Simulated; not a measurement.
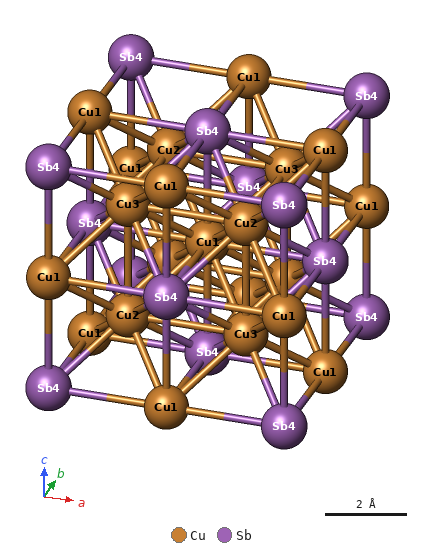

This is a symmetric starting cell of Cu₃Sb. Style: ball-and-stick. Shown: the conventional cell (4 times the calculation's cell), from a free direction. Lengths and directions refer to the drawn axes.

The calculation used DFT PBEsol, scalar-relativistic, plane waves, PAW. Set-up: plane-wave cutoff 420 eV; k-point mesh 12 × 12 × 12; occupations gaussian; smearing width 0.1 eV; no spin polarisation.

Now this is done to it. All lengths are scaled by +2.1 % (volume +6.5 %), the atoms keeping their fractional coordinates. No relaxation follows. The starting cell wasn't computed here and needn't be at equilibrium, so pressure and forces aren't due to the change alone.

Predict the response.

The pressure is −9.9 GPa (not all of it need come from the change, since the unchanged cell can be under pressure at this level too). All forces vanish by symmetry. Some distances before and after: Cu–Cu 3.113 → 3.179 Å, Cu–Sb 3.113 → 3.179 Å, Cu–Cu 2.696 → 2.753 Å, Cu–Sb 2.696 → 2.753 Å. The space group stays Fm-3m (No. 225).

Drawn alike, the variant:

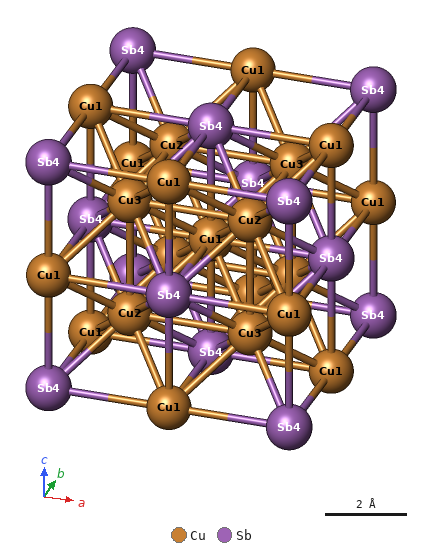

The PBEsol single point behind this (4 atoms in its input) took 30 s of wall time on one thread (processor not recorded). The command was `dft run input.yaml --threads 1 --pin off --max-ram 1331MiB --backend cpu --events-out ev --progress --plain --runs-dir out`. The program was a development build.
